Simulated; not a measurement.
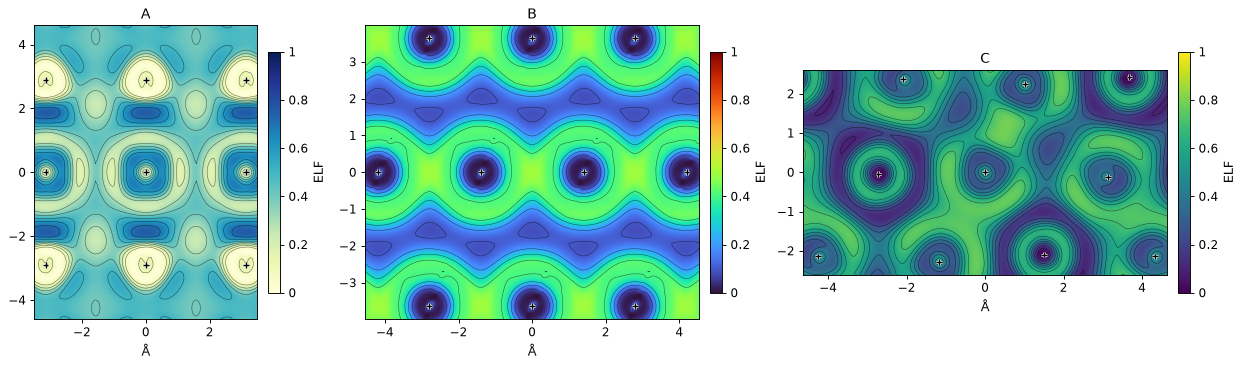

The ELF of 3 systems, each on a plane through atoms (crosses mark nuclei in the plane).

All numbers below come from Kohn-Sham DFT of a periodic cell, PBEsol, built-in PAW.

System 1: Ge, the (010) plane of the conventional cell. Space group P-1; a structure from a database of computed crystals, not necessarily the ambient phase; changed on purpose from its base cell (atoms moved at random by about 0.05 A).

```cif
data_structure
_symmetry_space_group_name_H-M 'P 1'
_symmetry_Int_Tables_number 1
_cell_length_a 2.7948
_cell_length_b 3.8998
_cell_length_c 3.8998
_cell_angle_alpha 82.623
_cell_angle_beta 69.003
_cell_angle_gamma 69.003
_cell_volume 37.05
loop_
_atom_site_label
_atom_site_type_symbol
_atom_site_fract_x
_atom_site_fract_y
_atom_site_fract_z
_atom_site_occupancy
Ge1 Ge 0.36592 0.75103 0.75682 1
Ge2 Ge 0.63408 0.24897 0.24318 1
```

System 2: Al2Ru, the (010) plane of the conventional cell. Space group I4/mmm; a cell that goes back to a database of computed crystals (as listed there, or changed since), not necessarily the ambient phase; computed pressure about −4 GPa in this cell.

```
CELL_PARAMETERS angstrom
3.14151 0.00000 0.00000
0.00000 3.14151 0.00000
0.00000 0.00000 8.49953
ATOMIC_POSITIONS crystal
Ru 0.00000 0.00000 0.00000
Ru 0.50000 0.50000 0.50000
Al 0.00000 0.00000 0.34080
Al 0.50000 0.50000 0.84080
Al 0.00000 0.00000 0.65920
Al 0.50000 0.50000 0.15920
```

System 3: TiSi2, the (111) plane of the conventional cell. Space group P1; a structure from a database of computed crystals, not necessarily the ambient phase; changed on purpose from its base cell (atoms moved at random by about 0.05 A); not relaxed (largest force 0.7 eV/Å).

Q: Match each panel to its system.

A: Panel A is system 2, Al2Ru: the plane holds Ru and Al. Al–Ru (2.90 Å): the ELF is about 0.50 at the midpoint. Panel B is system 1, Ge: the plane holds Ge. Ge–Ge (2.79 Å): the ELF is about 0.50 at the midpoint. Panel C is system 3, TiSi2: the plane holds Ti and Si. Ti–Si (2.52 Å): the ELF peaks at about 0.75 in the valence shell of Si, 0.9 Å from its nucleus, and is about 0.40 at the midpoint.

Timing: 3 timed runs behind this (PBEsol single point; inputs of 2 to 6 atoms) took 5.2 to 41 s of wall time each, on one thread of Intel Xeon at 2.3 GHz. Launch command: `dft run input.yaml --threads 1 --pin off --max-ram 3584MiB --backend cpu --events-out ev --progress --plain --runs-dir out`. The hosts were shared, so the times are rough. The program was a development build.
